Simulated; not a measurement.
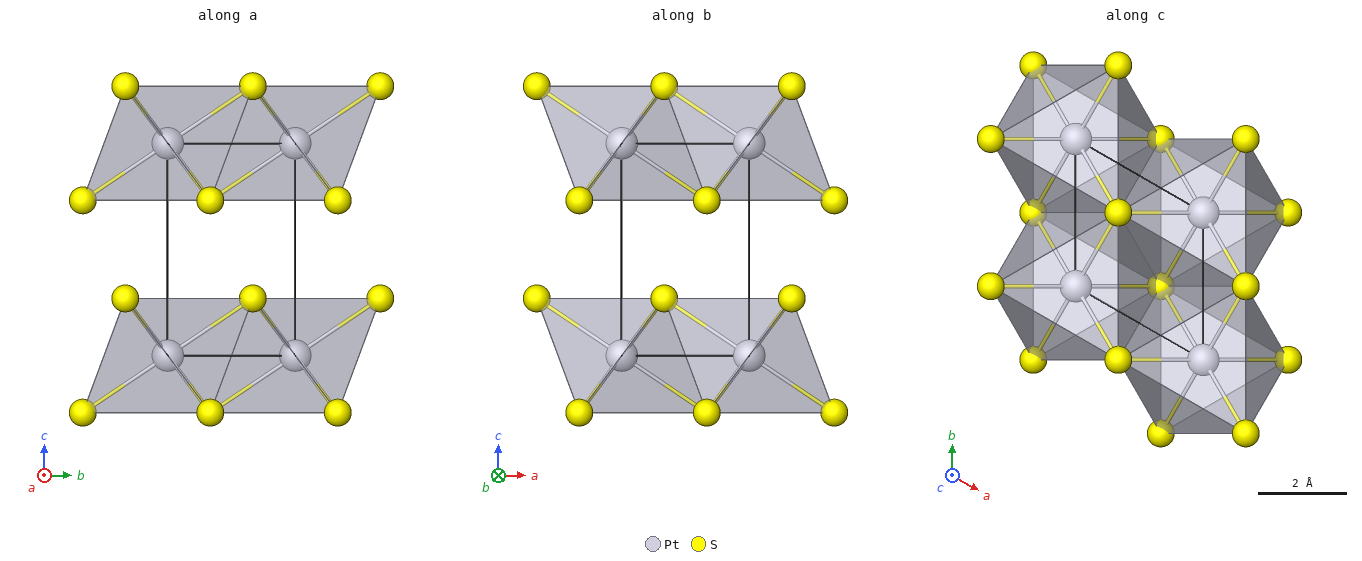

View along the a axis, along the b axis and along the c axis, drawn as a polyhedral model. Thin lines show the conventional unit cell, with boundary atoms drawn in all their periodic places. Some atoms of the next cells are drawn as well.

Cell constants: a = 3.36 Å, b = 3.36 Å, c = 4.85 Å, α = 90.00°, β = 90.00°, γ = 120.00°.

A stick is drawn for Pt–S up to 2.95 Å (cut-off distances).

The composition is PtS2.

Identify the space group.

Answer. P-3m1 (No. 164), with Pt on 1a and S on 2d.

Which atoms are bonded to Pt?

Answer. Each Pt has six S in an octahedral arrangement at about 2.3 Å.

Describe the environment of the S atoms.

Answer. Each S has three Pt in a trigonal pyramidal arrangement at about 2.3 Å.

How do the bonded atoms link up through the crystal?

Answer. The contacts within bonding distance build PtS2 layers parallel to (001).

How are the polyhedra built and linked?

Answer. The polyhedra are PtS6 octahedra; they share edges.

Starting structure: a structure based on an entry of the Crystallography Open Database. The cell was then strained or its atoms displaced on purpose. It went into a calculation with the program.

At this level of theory the cell isn't at rest (compressed, at 16 GPa), so its distances can differ from those at equilibrium, the more so the softer the solid.

Run time: the HSE06 single point behind this (3 atoms in its input) took 31 s of wall time on 4 threads of Arm Neoverse V1, with a peak memory of 1.2 GiB. Launch command: `dft run input.yaml --threads 4 --pin off --max-ram 5529MiB --backend cpu --events-out ev --progress --plain --runs-dir out`. The host was shared, so the time is rough. The program was a development build.
